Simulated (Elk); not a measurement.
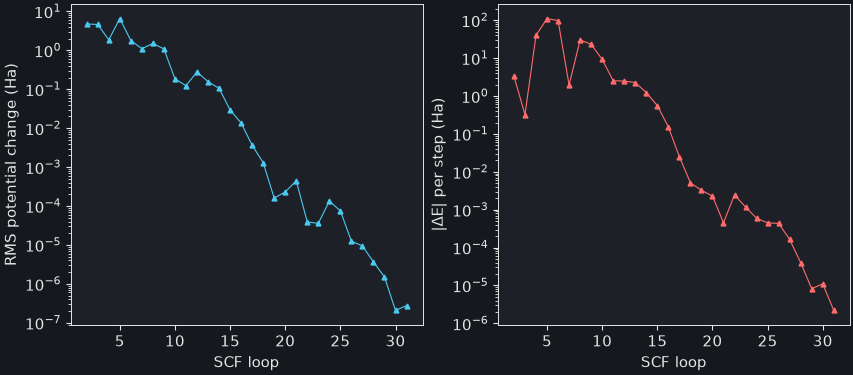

The plot shows the SCF loops of a calculation: RMS potential change, step-to-step change of the total energy. The target for the potential change is 10⁻⁶ Ha, and the program also tests an averaged energy change.

TmMg (Pm-3m, 2 atoms in the cell); DFT, PBE, all-electron APW+lo, Dirac cores, scalar-relativistic bands (Elk 11.2.3, patched build); R·Gmax 8, smearing of 0.027 eV, 8×8×8 k-mesh, collinear spins.
Setting under test: lmaxapw = 4.

**Did the calculation converge?**

The run converged; it took 31 loops. The potential change falls unevenly and jumps up by a factor of two or more 3 times on the way down. One closing loop follows, which isn't drawn. The state reached needn't be the lowest one.

Time and hardware: the Elk run behind this (2 atoms in its input) needed 68 s on one thread of Arm Neoverse V2. Command: `OMP_NUM_THREADS=1 elk`. The host was shared with other jobs.
